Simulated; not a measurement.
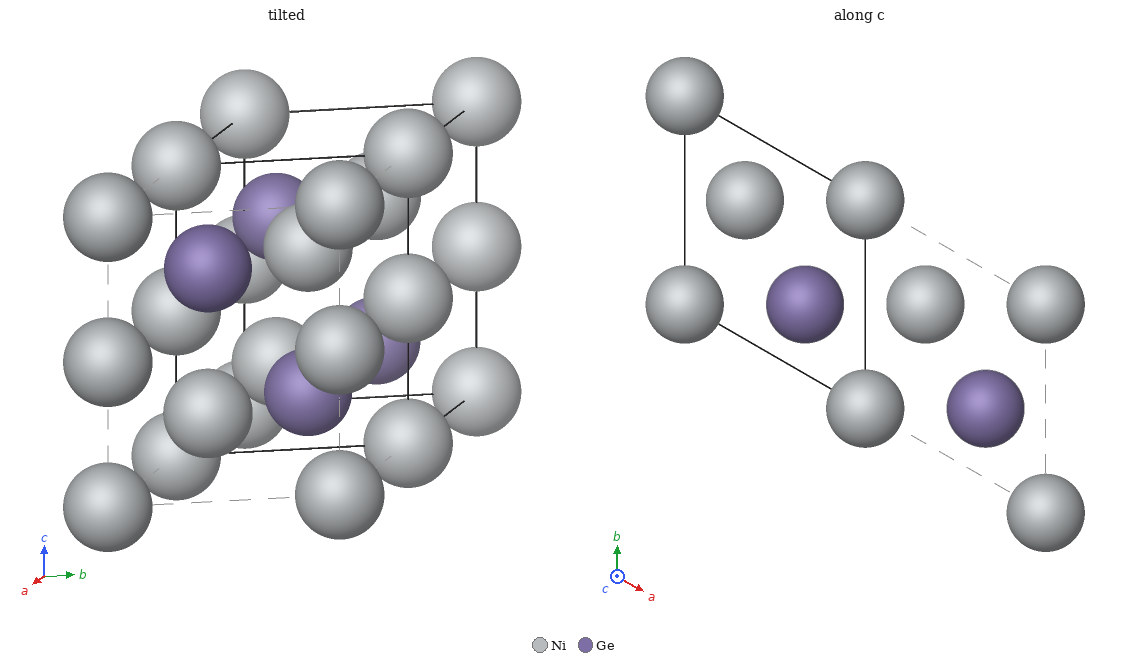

Spheres-only representation of a periodic structure, projected slightly off an axis and along the c axis. The structure is repeated 2×1×1 times; solid lines mark one conventional unit cell. Cell: a = 3.845 Å, b = 3.845 Å, c = 4.804 Å, α = 90.00°, β = 90.00°, γ = 120.00°.

What is this?

The material is Ni2Ge. Space group: P6_3/mmc (No. 194). Lattice: primitive hexagonal. The structure is of the kind named Ni₂In type. It has 6 atoms to the cell (4 Ni, 2 Ge). Ge is surrounded by eleven Ni at about 2.2 to 2.5 Å. Ni takes two kinds of site: 2d with six Ni and five Ge (about 2.5 Å to Ni, 2.2 to 2.4 Å to Ge); 2a with eight Ni and six Ge (about 2.4 to 2.5 Å to Ni, 2.5 Å to Ge).

The cell started as a structure listed in the Materials Project. It was relaxed with DFT r2SCAN, scalar-relativistic, plane waves, PAW under a constraint or pressure on the cell, so some stress remains.

At this level of theory the run's own cell isn't at rest (compressed, at 30 GPa), so its distances can differ from those at equilibrium, the more so the softer the solid.

Run time: the run behind this (6 atoms in its input) took 6.4 min (wall time) on one thread of Intel Xeon at 2.5 GHz (Skylake/Cascade Lake), with a peak memory of 0.76 GiB. The host was shared with other jobs. The program was a development build.
